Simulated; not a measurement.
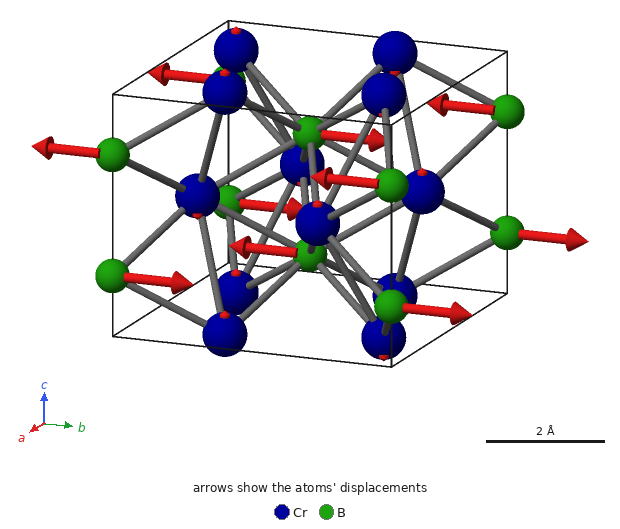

Lattice vibrations of a crystal of Cr₂B, space group I4/mcm (No. 140), at the zone centre. The optical levels lie at 94i, 268 (×2), 274 (×2), 283, 294, 307, 333, 468, 498, 626 (×2), 642 (×2) cm⁻¹. One mode is drawn. Displacements are drawn as red arrows; their common scale and sign are arbitrary. The picture is a ball-and-stick view of the conventional cell (2 times the calculation's cell), seen slightly off an axis. Lengths and directions refer to the drawn axes.

The calculation used an electronic-structure code, DFT PBE, scalar-relativistic, plane waves, PAW. Settings: plane-wave cutoff 420 eV; k-point mesh 12 × 12 × 12; occupations fermi dirac; smearing width 0.15 eV; no spin polarisation.

The frequencies depend somewhat on the k-mesh and the smearing.

To which level does it belong?

The level at 626 cm⁻¹. This is the E_g mode (doubly degenerate; one member of the set is drawn), optical level 10 of 11, counted from below (1 lower level is imaginary, so the structure is unstable), Raman-active by symmetry. Atoms of one kind move against one another, with no net shift of any sublattice; it stretches short B–Cr bonds (2.19 Å); the kinetic energy is shared as B 92 %, Cr 8 %.

The PBE phonon run behind this needed 36 min of wall time on one thread of Intel Xeon at 2.7 GHz, with a peak memory of 2.4 GiB. The command was `dft run input.yaml --threads 1 --pin off --max-ram 2560MiB --backend cpu --events-out ev --progress --plain --runs-dir out`. The host was shared, and the program was a development build.
